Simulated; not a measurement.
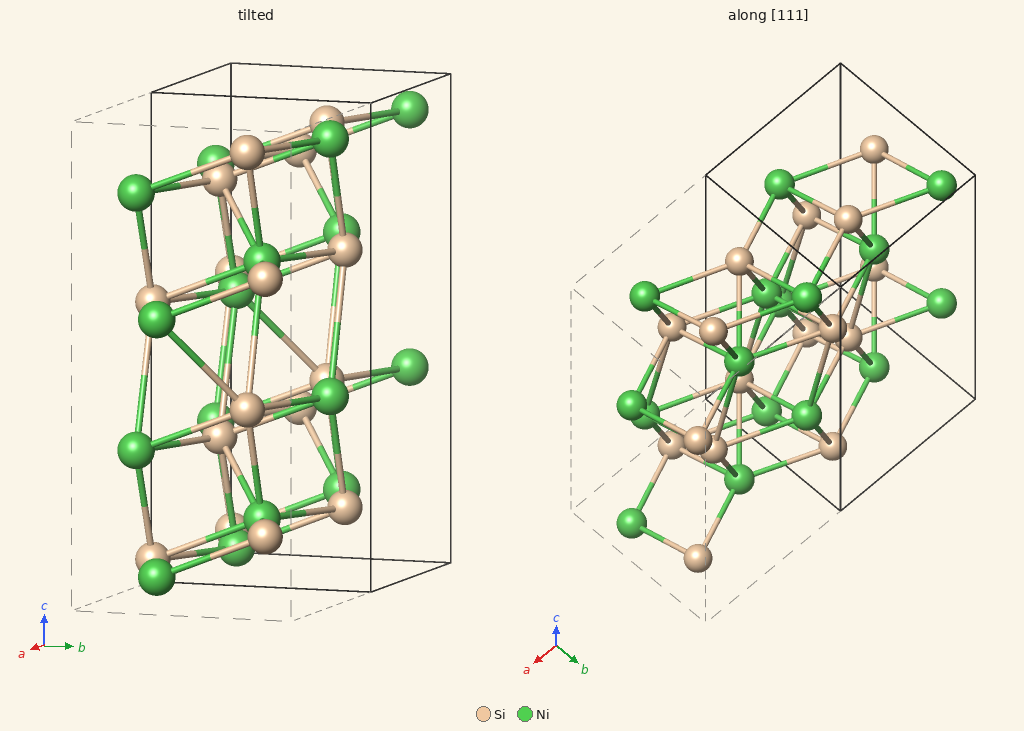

Shown here is a ball-and-stick view of the crystal, taken slightly off an axis and along [111]. The structure is repeated 2×1×1 times; solid lines mark one conventional unit cell. Cell: a = 4.468 Å, b = 4.468 Å, c = 9.436 Å, α = 90.00°, β = 90.00°, γ = 90.00°.

- The stoichiometry is SiNi.
- Symmetry: P2_1 (No. 4), primitive monoclinic lattice.
- Atoms per cell: 16 (8 Si, 8 Ni).

The model was built from a structure as deposited in the Crystallography Open Database. The crystal was then opened or pressed together across a cut. It went into a calculation with the program.

At this level of theory the run's own cell isn't at rest (stretched, at -6 GPa and forces up to 1.2 eV/Å), so its distances can differ from those at equilibrium, the more so the softer the solid.

The PBEsol single point behind this (16 atoms in its input) took 42 s (wall time) on 2 threads of AMD EPYC 9R45 (Zen 5), with a peak memory of 1.7 GiB. The host was shared, so the time is rough. The program was a development build.
